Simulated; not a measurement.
# CuO: a failed or faulty run and its cure

System: CuO (4 atoms in the cell).
Method of the first run: DFT PBE, scalar-relativistic, plane waves, PAW, no spin polarisation.

The structure derives from a Materials Project entry. The run did not end well. Text and figures count atoms from 1; the logs count them from 0 in places.

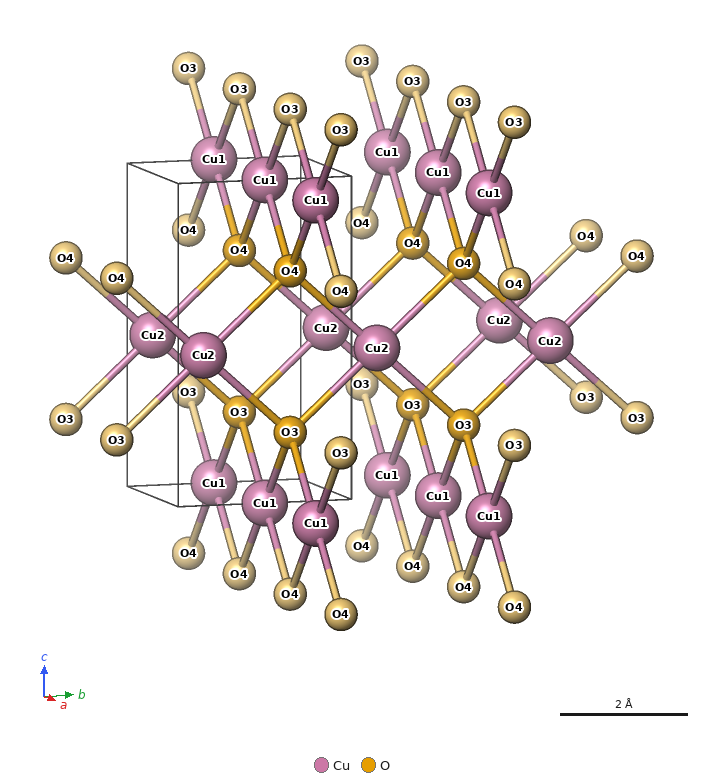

Figure 1. The structure as given in the input (ball-and-stick view of the cell of the calculation, repeated 2 × 2 × 1, seen slightly off an axis; neighbours outside the cell are drawn fainter; atoms are numbered from 1 in the order of the input). An atom can appear more than once, as a periodic image. Near neighbours in the periodic cell (some may lie outside the picture): Cu has 4 O at 1.95 Å; O has 4 Cu at 1.95 Å.

**Input file, the first run**
```yaml
crystal:
  lattice:
    - [1.990968, -2.15355, 0.0]
    - [1.990968, 2.15355, 0.0]
    - [0.0, 0.0, 5.155928]
  atoms:
    - { symbol: Cu, position: [0.0, 0.5, 0.0] }
    - { symbol: Cu, position: [0.5, 0.0, 0.5] }
    - { symbol: O, position: [0.5, 0.5, 0.25] }
    - { symbol: O, position: [0.5, 0.5, 0.75] }
basis:
  ecutwfc: 200
kpoints:
  mp_grid: { grid: [14, 14, 8] }
hamiltonian:
  xc: pbe
scf:
  occupations: { method: gaussian, width: 0.1 }
output:
  forces: true
  stress: true
  eigenvalues: true
relax:
  adjacent_minimum: "off"
  f_tol: 0.01
  max_steps: 60
  cell: { stress_tol: 0.05 }
```

Launched with:
```bash
dft run input.yaml --threads 1 --pin off --max-ram 2560MiB --backend cpu --events-out ev --progress --plain --runs-dir out
```

Hardware: 1 thread of Arm Neoverse V1, 24 GiB of memory available, shared host.

**Output, shortened to warnings, some set-up lines, iterations and results (the first run)**
```
Warning: basis.ecutwfc = 200 eV is below the records' recommended 420 eV, and the density's cutoff is lower with it unless basis.ecutrho_ratio is high enough to keep the records' density cutoff: compare with a run at a higher cutoff
Error: variable-cell relaxation did not converge after 60 `relax_step` rows, as none of its last 17 fresh-basis SCF(s) at a relaxed cell met both thresholds with a finite energy. The last misses `relax.cell.stress_tol`: largest allowed force component 1.67e-16 eV/Å (`relax.f_tol` 1.00e-2 eV/Å), stress off the target on the free part of the cell 3.98e0 GPa (`relax.cell.stress_tol` 5.00e-2 GPa), …
Basis set: ecut = 200 eV, 283 PW (Γ), exchange–correlation on 30×30×48 points (8 copies of the dense FFT grid, shifted against one another)
Symmetry: 8 space group operations
k-points: 285 of 1568
Initial density: superposition of atomic densities (neutral atoms: chi_scale 0, normalization atom), corrected by the library's trained network
[...]
SCF iter   1: F=—  HF=-14346.015292 eV  |F-HF|=—  |Δ(HF+E_count)|=         —  Δρ=1.88e-1  dr2=6.22e0  ethr=1.77e-3  ⟨swp⟩=3.9  Hψ=27363  notcnv=0
SCF iter   2: F=—  HF=-14349.799287 eV  |F-HF|=—  |Δ(HF+E_count)|=    3.78e0  Δρ=3.36e-1  dr2=2.57e1  ethr=1.77e-3  ⟨swp⟩=3.0  Hψ=27010  notcnv=0  defer=161
SCF iter   3: F=—  HF=-14339.858393 eV  |F-HF|=—  |Δ(HF+E_count)|=    9.94e0  Δρ=7.25e-2  dr2=1.86e0  ethr=1.77e-3  ⟨swp⟩=3.0  Hψ=23693  notcnv=0  defer=148
SCF iter   4: F=—  HF=-14339.485095 eV  |F-HF|=—  |Δ(HF+E_count)|=   3.73e-1  Δρ=1.75e-2  dr2=3.22e-2  ethr=1.77e-3  ⟨swp⟩=2.0  Hψ=14484  notcnv=0  defer=160
SCF iter   5: F=—  HF=-14339.532937 eV  |F-HF|=—  |Δ(HF+E_count)|=   4.78e-2  Δρ=5.44e-3  dr2=9.96e-3  ethr=6.44e-5  ⟨swp⟩=2.0  Hψ=16010  notcnv=0  defer=147
[... 472 lines ...]
SCF iter   5: F=—  HF=-14339.954581 eV  |F-HF|=—  |Δ(HF+E_count)|=   4.74e-9  Δρ=6.68e-6  dr2=1.59e-8  ethr=1.13e-10  ⟨swp⟩=1.0  Hψ=8550  notcnv=0
SCF iter   6: F=—  HF=-14339.954581 eV  |F-HF|=—  |Δ(HF+E_count)|=   2.21e-9  Δρ=1.11e-6  dr2=4.20e-10  ethr=3.18e-11  ⟨swp⟩=2.3  Hψ=12421  notcnv=0
SCF iter   7: F=-14339.954581 eV  HF=-14339.954581 eV  |F-HF|=1.82e-12  |Δ(HF+E_count)|=  4.00e-11  Δρ=1.14e-7  dr2=4.21e-12  ethr=1.00e-12  ⟨swp⟩=2.1  Hψ=29649  notcnv=0
SCF 60 converged in 7 iterations: F = -14339.954581 eV  dr2 = 4.21e-12
relax step  60: F+E_penalty+E_count = -14339.95458079 eV  Δ(F+E_penalty+E_count) = -4.152e-2 eV  max|allowed force component| = 1.804e-16 eV/Å  Δτ_max = 0.0000 Å  P = -0.166 …
Step failed. What follows is not a result of the run: it is the report of the last solve that finished, which converged after 7 SCF iterations.
Free energy (F): -14339.954581 eV
Harris-Foulkes:  -14339.954581 eV  (|F-HF|=1.82e-12)
Internal energy: -14339.944212 eV  (E = F + TS)
E sigma→0 (E₀):  -14339.949396 eV
Entropy (-TS):   -0.010369 eV (-2.592 meV/atom)
Fermi energy:    8.984744 eV
--- Per-component energies (eV) ---
  E_band       = -1058.479482
  E_kinetic    = 1007.969361
  E_local      = -10401.871636  (includes V_loc(G=0)·N_el)
  E_nonlocal   = 1028.226445
  E_hartree    = 4531.236234
  E_xc         = -330.092237
  E_vxc        = -423.414061  (∫ρ·V_xc dr)
  E_paw        = -3804.498758  (= ΣΔE_a)
  E_vpaw       = -1331.938976  (= ΣTr[D̂ρ^β])
  E_aug_tail   = 0.076676  (compensation charges beyond the density's cutoff)
  E_ewald      = -6370.990296
  E_smearing   = -0.010369  (= −TS)
  E_closure    = 0.000000  (closes the sum)
  Σ components = -14339.954581   (vs F -14339.954581, Δ=0.00e0)
--- Forces (eV/Å), atoms counted from 1 ---
  atom   1  Cu    -0.00000000    -0.00000000     0.00000000
  atom   2  Cu     0.00000000    -0.00000000     0.00000000
  atom   3  O     -0.00000000    -0.00000000     0.00000000
  atom   4  O      0.00000000     0.00000000    -0.00000000
  max |Σ_I F_I| component: 1.01e-28 eV/Å
--- Stress (GPa, compression-positive) ---
     -620.643712       0.000000       0.000000
        0.000000    -623.353877      -0.000000
        0.000000      -0.000000    -616.777449
  P = ⅓ Tr σ = -620.2583 GPa (-6202.583 kbar)
End of that report.
[...]
```

What went wrong, and how is the input to be mended?

Answer. The run did not converge: “variable-cell relaxation did not converge after 60 `relax_step` rows, as none of its last 17 fresh-basis SCF(s) at a relaxed cell met both thresholds with a finite energy …” Its last values aren't those of a finished run. Warnings of the run: the cutoff is below the recommended one.

A run of the same system that converges differs from this input as follows (lines with − go, lines with + come):
```diff
-  ecutwfc: 200
+  ecutwfc: 420
```

**Output, shortened to warnings, some set-up lines, iterations and results (the second run)**
```
Basis set: ecut = 420 eV, 841 PW (Γ), exchange–correlation on 40×40×72 points (8 copies of the dense FFT grid, shifted against one another)
Symmetry: 8 space group operations
k-points: 285 of 1568
Initial density: superposition of atomic densities (neutral atoms: chi_scale 0, normalization atom), corrected by the library's trained network
[...]
SCF iter   1: F=—  HF=-14382.561832 eV  |F-HF|=—  |Δ(HF+E_count)|=         —  Δρ=5.48e-3  dr2=4.32e-3  ethr=1.77e-3  ⟨swp⟩=5.1  Hψ=30057  notcnv=0
SCF iter   2: F=—  HF=-14382.561459 eV  |F-HF|=—  |Δ(HF+E_count)|=   3.73e-4  Δρ=1.53e-3  dr2=4.39e-4  ethr=8.63e-6  ⟨swp⟩=2.0  Hψ=15353  notcnv=0
SCF iter   3: F=—  HF=-14382.561388 eV  |F-HF|=—  |Δ(HF+E_count)|=   7.11e-5  Δρ=4.87e-4  dr2=7.98e-5  ethr=8.78e-7  ⟨swp⟩=2.0  Hψ=13268  notcnv=0
SCF iter   4: F=—  HF=-14382.561255 eV  |F-HF|=—  |Δ(HF+E_count)|=   1.33e-4  Δρ=7.10e-4  dr2=1.30e-4  ethr=1.60e-7  ⟨swp⟩=2.0  Hψ=15606  notcnv=0
SCF iter   5: F=—  HF=-14382.561226 eV  |F-HF|=—  |Δ(HF+E_count)|=   2.94e-5  Δρ=2.11e-4  dr2=1.11e-5  ethr=1.60e-7  ⟨swp⟩=2.0  Hψ=11118  notcnv=0
[... 73 lines ...]
SCF iter   3: F=—  HF=-14382.570355 eV  |F-HF|=—  |Δ(HF+E_count)|=  1.27e-10  Δρ=9.76e-7  dr2=2.13e-10  ethr=1.00e-12  ⟨swp⟩=6.3  Hψ=38810  notcnv=0
SCF iter   4: F=—  HF=-14382.570355 eV  |F-HF|=—  |Δ(HF+E_count)|=  1.09e-11  Δρ=7.74e-7  dr2=1.38e-10  ethr=1.00e-12  ⟨swp⟩=4.6  Hψ=31607  notcnv=0
SCF iter   5: F=-14382.570355 eV  HF=-14382.570355 eV  |F-HF|=4.00e-11  |Δ(HF+E_count)|=  4.73e-11  Δρ=3.30e-7  dr2=2.58e-11  ethr=1.00e-12  ⟨swp⟩=3.0  Hψ=29859  notcnv=0
SCF 11 converged in 5 iterations: F = -14382.570355 eV  dr2 = 2.58e-11
relax step  11: F+E_penalty+E_count = -14382.57035466 eV  Δ(F+E_penalty+E_count) = -1.560e-5 eV  max|allowed force component| = 1.388e-16 eV/Å  Δτ_max = 0.0000 Å  P = +0.004 …
basis re-selected at this cell: Δ(F+E_penalty+E_count) = -1.560e-5 eV, ΔP = +0.001 GPa vs the last step (what re-selecting the basis moved, of the pressure what is left beyond the Pulay correction that the steps carried, after the strain that the cell walked since its last selection, with what the …
SCF converged after 5 iterations
Free energy (F): -14382.570355 eV
Harris-Foulkes:  -14382.570355 eV  (|F-HF|=4.00e-11)
Internal energy: -14382.557419 eV  (E = F + TS)
E sigma→0 (E₀):  -14382.563887 eV
Entropy (-TS):   -0.012935 eV (-3.234 meV/atom)
Fermi energy:    10.698769 eV
--- Per-component energies (eV) ---
  E_band       = -934.340711
  E_kinetic    = 941.022113
  E_local      = -10195.829769  (includes V_loc(G=0)·N_el)
  E_nonlocal   = 876.018450
  E_hartree    = 4412.929653
  E_xc         = -323.248691
  E_vxc        = -414.859678  (∫ρ·V_xc dr)
  E_paw        = -3637.431945  (= ΣΔE_a)
  E_vpaw       = -966.556054  (= ΣTr[D̂ρ^β])
  E_aug_tail   = 0.005529  (compensation charges beyond the density's cutoff)
  E_ewald      = -6456.022758
  E_smearing   = -0.012935  (= −TS)
  E_closure    = 0.000000  (closes the sum)
  Σ components = -14382.570355   (vs F -14382.570355, Δ=0.00e0)
--- Forces (eV/Å), atoms counted from 1 ---
  atom   1  Cu     0.00000000     0.00000000     0.00000000
  atom   2  Cu     0.00000000     0.00000000     0.00000000
  atom   3  O      0.00000000     0.00000000     0.00000000
  atom   4  O     -0.00000000    -0.00000000    -0.00000000
  max |Σ_I F_I| component: 6.31e-30 eV/Å
--- Stress (GPa, compression-positive) ---
        0.026879      -0.000000       0.000000
       -0.000000      -0.017478      -0.000000
        0.000000      -0.000000       0.003055
  P = ⅓ Tr σ = 0.0042 GPa (0.042 kbar)
--- Relaxed structure (8 steps of the walk, 8 accepted, 3 SCFs on fresh bases) ---
  F+E_penalty+E_count = -14382.57035466 eV   max|allowed force component| = 1.388e-16 eV/Å   (the final SCF, on the basis selected at the relaxed cell)
  cell:  # Å, volume = 44.7893 Å³
    - [2.0821502475308584, -2.08794213516408, 3.7501477149913044e-18]
    - [2.0821502475308584, 2.08794213516408, -3.750147714991314e-18]
    - [-1.2917737895536194e-32, -8.978427065942147e-18, 5.151262297382001]
  atoms:
    - { symbol: Cu, position: [7.826300506262674e-37, 0.5, -4.81482486096809e-35] }
[...]
```

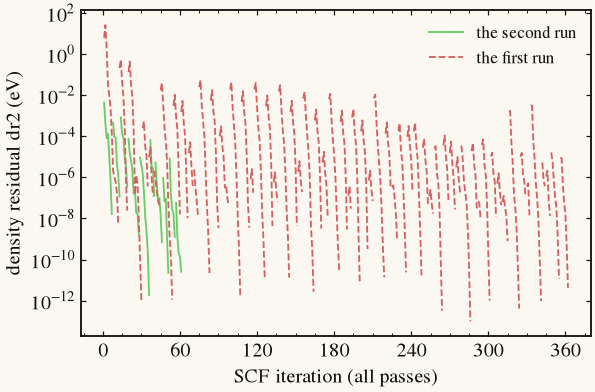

Figure 2. Convergence of the two runs: density residual dr2 against the SCF iteration. A break in a curve parts two SCF passes. The second run takes 61 iterations in all, and the first run stops after 362.

**The two runs side by side**

| quantity | the first run | the second run |
| --- | --- | --- |
| outcome | not converged | converged |
| free energy per atom (eV) | – | −3595.6426 |
| gap on the mesh (eV) | – | 0.00 |
| pressure (GPa) | – | 0.00 |
| volume per atom (Å³) | – | 11.20 |
| largest force (eV/Å) | – | 0.000 |
| SCF iterations | – | 61 |
| irreducible k-points | – | 285 |
| wall time (shared host) | 8 min | 3.4 min |

Notes on the second run: The run has no spin polarisation, so a magnetic state may lie lower.
